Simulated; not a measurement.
**Si: 5 runs along one coordinate**

System: Si (P2₁2₁2₁, 4 atoms in the cell).
Method: DFT PBE, scalar-relativistic, plane waves, PAW, PAW set soft_1, no spin polarisation.

The 5 runs differ only in the geometry, by an even scaling of the cell at fixed fractional positions. The structure derives from an entry of the Crystallography Open Database.

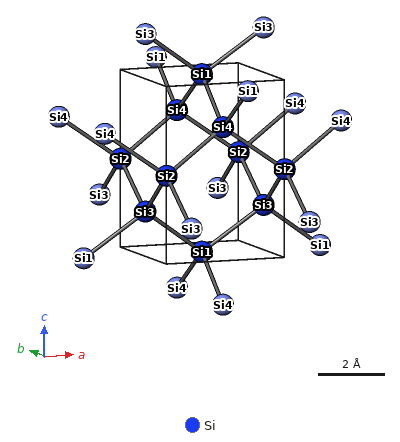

Figure 1. The structure of run 3 (ball-and-stick view of the cell of the calculation, seen slightly off an axis; neighbours outside the cell are drawn fainter; atoms are numbered from 1 in the order of the input).

## Input of run 3
```yaml
crystal:
  lattice:
    - [0.0, -2.7574592735, -2.7574592735]
    - [0.0, 2.7574592735, -2.7574592735]
    - [5.514918547, 0.0, 0.0]
  atoms:
    - { symbol: Si, position: [0.5079281072, 0.5291944823, 0.0] }
    - { symbol: Si, position: [-0.0079281072, -0.0291944823, 0.5] }
    - { symbol: Si, position: [1.0079281072, 0.4708055177, 0.25] }
    - { symbol: Si, position: [0.4920718928, 0.0291944823, 0.75] }
basis:
  ecutwfc: 420
kpoints:
  mp_grid: { grid: [8, 8, 6] }
hamiltonian:
  xc: pbe
  pseudopotentials: { kind: paw, paw: { folder: soft_1 } }
scf:
  occupations: { method: gaussian, width: 0.05 }
output:
  forces: true
  stress: true
  eigenvalues: true
```

Command:
```bash
dft run input.yaml --threads 1 --pin off --max-ram 2048MiB --backend cpu --events-out ev --progress --plain --runs-dir out
```

Lattice vectors (Å) and fractional positions of run 3:
```
   0.000000   -2.757459   -2.757459
   0.000000    2.757459   -2.757459
   5.514919    0.000000    0.000000
Si  0.507928  0.529194  0.000000
Si -0.007928 -0.029194  0.500000
Si  1.007928  0.470806  0.250000
Si  0.492072  0.029194  0.750000
```

Run 4 differs from it as follows:
```diff
-    - [0.0, -2.7574592735, -2.7574592735]
-    - [0.0, 2.7574592735, -2.7574592735]
-    - [5.514918547, 0.0, 0.0]
+    - [0.0, -2.7804312639, -2.7804312639]
+    - [0.0, 2.7804312639, -2.7804312639]
+    - [5.5608625278, 0.0, 0.0]
```

## Results, with one run withheld

```tsv
run	volume per atom (Å³)	free energy per atom, from the lowest run given (meV)	pressure (GPa)	gap on the mesh (eV)
1	18.957	24.67	7.30	0.45
2	19.445	6.91	4.42	0.49
3	20.967	0.00	−2.51	0.60
4	21.495	?	?	?
5	22.026	28.42	−5.93	0.67
```

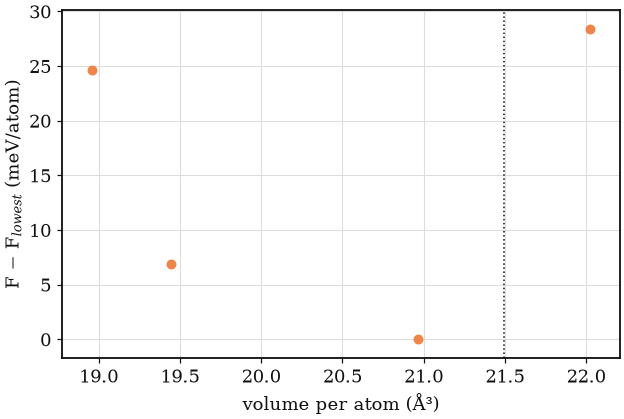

Figure 2. Free energy per atom of the runs given; the dotted line marks run 4.

Estimate the energy of run 4 from the others.

A quadratic polynomial in V^(−2/3) (the Birch–Murnaghan form), fitted to the 4 runs given, misses them by at most 0.08 meV per atom. With x = V^(−2/3) − 0.13443 Å⁻², it reads F = −4.9296 + 375.04 x + 7.0244e+05 x² (meV per atom). At run 4 it gives 11.28 meV per atom, and the run itself gives 11.36. The slope of the fit gives a pressure −dF/dV of −4.34 GPa there, and the run prints −4.34 GPa. The fit has its minimum at 20.349 Å³ per atom, where V d²F/dV² gives 88.5 GPa. Cell shape and fractional positions are held, so this is the stiffness under even scaling; the relaxed bulk modulus wasn't computed. The gap on the mesh goes, without turning, from 0.45 eV in run 1 to 0.67 eV in run 5; run 4 has 0.63 eV. These are gaps of this functional on this mesh, which can miss the band edges; they aren't the measured gap.

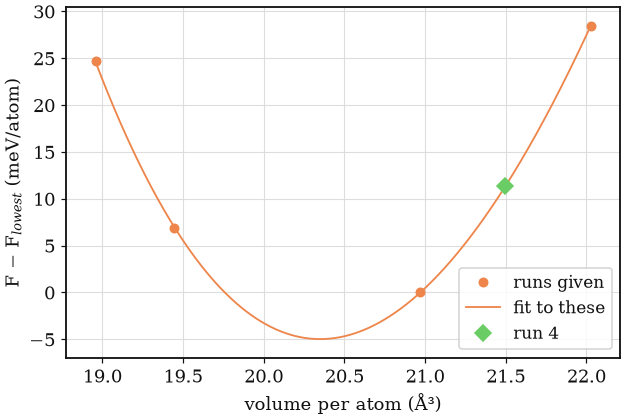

Figure 3. The fit and the withheld run.

## Output, shortened to warnings, some set-up lines, iterations and results (run 4)
```
Basis set: ecut = 420 eV, 1715 PW (Γ), exchange–correlation on 54×54×80 points (8 copies of the dense FFT grid, shifted against one another)
Symmetry: 4 space group operations
k-points: 100 of 384 (time reversal used)
Initial density: superposition of atomic densities (chi_scale 0.1, normalization cell)
[...]
SCF iter   1: F=—  HF=-2543.396952 eV  |F-HF|=—  |Δ(HF+E_count)|=         —  Δρ=4.19e-2  dr2=1.37e0  ethr=3.10e-3  ⟨swp⟩=7.2  Hψ=9508  notcnv=0
SCF iter   2: F=—  HF=-2543.154663 eV  |F-HF|=—  |Δ(HF+E_count)|=   2.42e-1  Δρ=1.90e-2  dr2=2.45e-1  ethr=3.10e-3  ⟨swp⟩=2.2  Hψ=2439  notcnv=0
SCF iter   3: F=—  HF=-2543.117343 eV  |F-HF|=—  |Δ(HF+E_count)|=   3.73e-2  Δρ=1.23e-3  dr2=8.80e-4  ethr=1.53e-3  ⟨swp⟩=1.9  Hψ=1419  notcnv=0
SCF iter   4: F=—  HF=-2543.118000 eV  |F-HF|=—  |Δ(HF+E_count)|=   6.57e-4  Δρ=2.27e-4  dr2=2.66e-5  ethr=5.50e-6  ⟨swp⟩=2.0  Hψ=2219  notcnv=0
SCF iter   5: F=—  HF=-2543.118051 eV  |F-HF|=—  |Δ(HF+E_count)|=   5.11e-5  Δρ=7.06e-5  dr2=4.20e-6  ethr=1.67e-7  ⟨swp⟩=2.0  Hψ=1972  notcnv=0
SCF iter   6: F=—  HF=-2543.118050 eV  |F-HF|=—  |Δ(HF+E_count)|=   9.99e-7  Δρ=2.14e-5  dr2=3.73e-7  ethr=2.63e-8  ⟨swp⟩=1.3  Hψ=1368  notcnv=0
SCF iter   7: F=-2543.118050 eV  HF=-2543.118050 eV  |F-HF|=1.17e-9  |Δ(HF+E_count)|=   5.34e-8  Δρ=1.45e-6  dr2=1.49e-9  ethr=6.25e-10  ⟨swp⟩=6.2  Hψ=5870  notcnv=0
SCF 1 converged in 7 iterations: F = -2543.118050 eV  dr2 = 1.49e-9
SCF converged after 7 iterations
Free energy (F): -2543.118050 eV
Harris-Foulkes:  -2543.118050 eV  (|F-HF|=1.17e-9)
Internal energy: -2543.118050 eV  (E = F + TS)
E sigma→0 (E₀):  -2543.118050 eV
Fermi energy:    5.865626 eV
--- Per-component energies (eV) ---
  E_band       = 10.360018
  E_kinetic    = 157.831474
  E_local      = -105.244121  (includes V_loc(G=0)·N_el)
  E_nonlocal   = 89.529034
  E_hartree    = 31.084264
  E_xc         = -223.514617
  E_vxc        = -187.956585  (∫ρ·V_xc dr)
  E_paw        = -2045.779567  (= ΣΔE_a)
  E_vpaw       = -5.968154  (= ΣTr[D̂ρ^β])
  E_aug_tail   = 0.000149  (compensation charges beyond the density's cutoff)
  E_ewald      = -447.024665
  E_smearing   = -0.000000  (= −TS)
  E_closure    = -0.000000  (closes the sum)
  Σ components = -2543.118050   (vs F -2543.118050, Δ=0.00e0)
--- Forces (eV/Å), atoms counted from 1 ---
  atom   1  Si     0.09019541    -0.16106307     0.26965143
  atom   2  Si     0.09019541     0.16106307    -0.26965143
  atom   3  Si    -0.09019541     0.26965143    -0.16106307
  atom   4  Si    -0.09019541    -0.26965143     0.16106307
  max |Σ_I F_I| component: 5.55e-17 eV/Å
--- Stress (GPa, compression-positive) ---
       -4.354130       0.000000       0.000000
       -0.000000      -4.327593      -0.092014
        0.000000      -0.092014      -4.327593
  P = ⅓ Tr σ = -4.3364 GPa (-43.364 kbar)
```

Time and hardware: 5 timed runs behind this (PBE single point; inputs of 4 atoms) took 17 to 20 s of wall time each (median 20 s), on one thread of Arm Neoverse N1. The hosts were shared, so the times are rough. The program was a development build.
